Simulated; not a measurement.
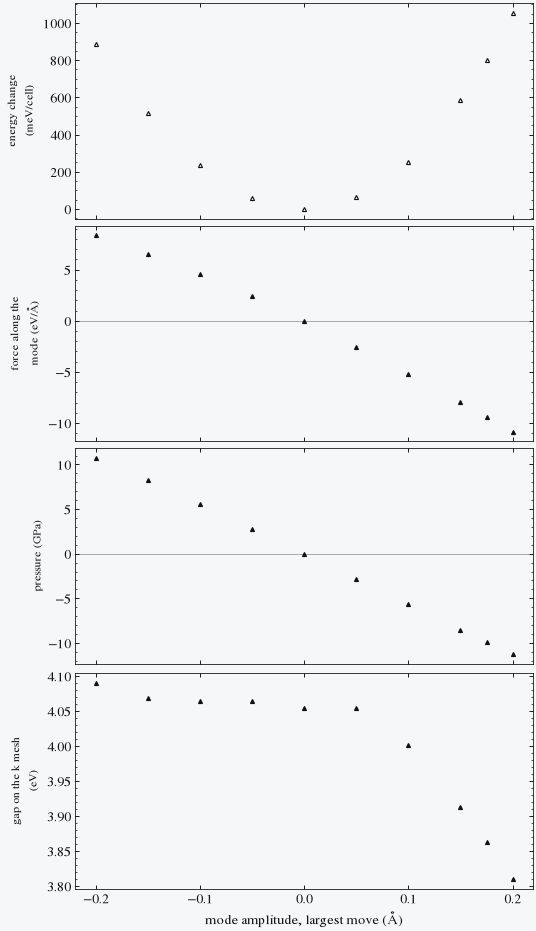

Plotted: energy change, force along the mode, pressure and gap on the k mesh against mode amplitude for TiO₂, space group P3_121 (No. 152).

The given structure:
```yaml
crystal:
  lattice:
    - [5.56199, 0.00000, 0.00000]
    - [-2.78099, 4.81682, 0.00000]
    - [0.00000, 0.00000, 6.06023]
  atoms:
    - { symbol: Ti, position: [0.46617, 0.00000, 0.33333] }
    - { symbol: Ti, position: [0.00000, 0.46617, 0.66667] }
    - { symbol: Ti, position: [0.53383, 0.53383, 0.00000] }
    - { symbol: O, position: [0.41894, 0.27174, 0.21360] }
    - { symbol: O, position: [0.72826, 0.14720, 0.54693] }
    - { symbol: O, position: [0.85280, 0.58106, 0.88027] }
    - { symbol: O, position: [0.27174, 0.41894, 0.78640] }
    - { symbol: O, position: [0.14720, 0.72826, 0.45307] }
    - { symbol: O, position: [0.58106, 0.85280, 0.11973] }
```

Displacement pattern for amplitude 1 (x, y, z for each atom, in the order of the cell):
| atom | x | y | z |
| --- | --- | --- | --- |
| Ti1 | 0.05 | 0.00 | 0.00 |
| Ti2 | −0.02 | 0.04 | 0.00 |
| Ti3 | −0.02 | −0.04 | 0.00 |
| O4 | −0.92 | −0.26 | 0.29 |
| O5 | 0.69 | −0.67 | 0.29 |
| O6 | 0.23 | 0.93 | 0.29 |
| O7 | 0.23 | −0.93 | −0.29 |
| O8 | −0.92 | 0.26 | −0.29 |
| O9 | 0.69 | 0.67 | −0.29 |

How it was computed, with an electronic-structure code: a normal mode of the cell frozen into a crystal at growing amplitude, by plane-wave density functional theory with PAW datasets, free energies less that of the undisturbed cell, pressure positive in compression; scalar-relativistic. Level: r2SCAN, no spin polarisation.

| setting | value |
| --- | --- |
| wave cutoff | 500 eV |
| k mesh | 6×6×4 |
| occupations | Gaussian |
| smearing width | 0.05 eV |
| k shift | (0, 0, 0) (mesh steps) |
| start | relaxed |

Question: Does the undistorted structure sit at the bottom of the curve?

Answer: Yes: the energy rises on both sides of the starting structure, which is therefore a minimum along this path.

Question: Read off the course of the force along the mode.

Answer: It falls from 8.3 eV/Å at mode amplitude −0.200 Å to −10.8 eV/Å at 0.200 Å, and changes sign near 0.000 Å.

The computed values:

```json
{"mode amplitude, largest move (Å)": "-0.200", "energy change (meV/cell)": "889.6", "force along the mode (eV/Å)": "8.3", "pressure (GPa)": "10.7", "gap on the k mesh (eV)": "4.090"}
{"mode amplitude, largest move (Å)": "-0.150", "energy change (meV/cell)": "515.8", "force along the mode (eV/Å)": "6.6", "pressure (GPa)": "8.2", "gap on the k mesh (eV)": "4.069"}
{"mode amplitude, largest move (Å)": "-0.100", "energy change (meV/cell)": "236.2", "force along the mode (eV/Å)": "4.6", "pressure (GPa)": "5.6", "gap on the k mesh (eV)": "4.065"}
{"mode amplitude, largest move (Å)": "-0.050", "energy change (meV/cell)": "61.0", "force along the mode (eV/Å)": "2.4", "pressure (GPa)": "2.8", "gap on the k mesh (eV)": "4.065"}
{"mode amplitude, largest move (Å)": "0.000", "energy change (meV/cell)": "0.0", "force along the mode (eV/Å)": "0.0", "pressure (GPa)": "0.0", "gap on the k mesh (eV)": "4.054"}
{"mode amplitude, largest move (Å)": "0.050", "energy change (meV/cell)": "62.0", "force along the mode (eV/Å)": "-2.5", "pressure (GPa)": "-2.8", "gap on the k mesh (eV)": "4.055"}
{"mode amplitude, largest move (Å)": "0.100", "energy change (meV/cell)": "254.6", "force along the mode (eV/Å)": "-5.2", "pressure (GPa)": "-5.7", "gap on the k mesh (eV)": "4.001"}
{"mode amplitude, largest move (Å)": "0.150", "energy change (meV/cell)": "583.8", "force along the mode (eV/Å)": "-8.0", "pressure (GPa)": "-8.5", "gap on the k mesh (eV)": "3.913"}
{"mode amplitude, largest move (Å)": "0.175", "energy change (meV/cell)": "801.1", "force along the mode (eV/Å)": "-9.4", "pressure (GPa)": "-9.9", "gap on the k mesh (eV)": "3.863"}
{"mode amplitude, largest move (Å)": "0.200", "energy change (meV/cell)": "1054.1", "force along the mode (eV/Å)": "-10.8", "pressure (GPa)": "-11.2", "gap on the k mesh (eV)": "3.810"}
```

Run times: 10 of the runs behind this (r2SCAN single point; inputs of 9 atoms) needed 4.6 to 6.4 s of wall time each (median 5.1 s), on 2 threads of AMD EPYC 9R45 (Zen 5). Launch command: `dft run input.yaml --threads 2 --pin off --max-ram 5120MiB --backend cpu --events-out ev --progress --plain --runs-dir out`. The hosts were shared, so the times are rough. The program was a development build.
